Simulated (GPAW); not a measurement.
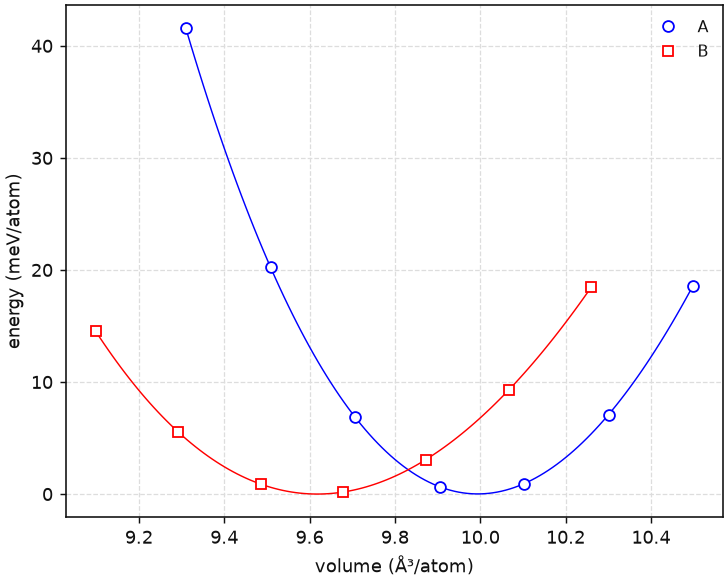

The figure compares two calculations of the energy against volume, each curve from its own zero. The first is for MgB₂, space group P6/mmm (No. 191).

The cell holds 3 atoms.

Method: PAW DFT in plane waves, on a grid or in atomic orbitals, no spin polarisation; energies at scaled volumes of the given cell, shape and fractions fixed, counted from the fit's minimum, third-order Birch-Murnaghan fit (GPAW 26.7.0). Level: PBE.

- k mesh: 10×10×8
- occupations: Fermi–Dirac
- smearing width: 0.05 eV
- potentials: GPAW PAW data sets (gpaw data 1.2.1)
- wave cutoff: 800 eV
- program settings: basis pw

In the second, Mg is replaced by Hf on all its sites, which gives HfB₂ in the same structure.

**Which of A and B is the second calculation, and what did the change do?**

A. The equilibrium volume rises from 9.62 to 9.99 Å³/atom (+3.8 %) and the bulk modulus rises from 152 to 253 GPa (+66 %).

For both, limits of the calculation: shape and atomic fractions are frozen while scaling, which makes layered, chain and framework solids too stiff.

V0 and the bulk modulus come from third-order Birch–Murnaghan fits.

Time and hardware: of two timed runs behind this (PBE equation of state; inputs of 3 atoms), the shorter took 75 s of wall time and the longer 4.7 min, on one thread of AMD EPYC 9R45 (Zen 5) or Arm Neoverse V1. The hosts were shared with other jobs, which can slow a run.
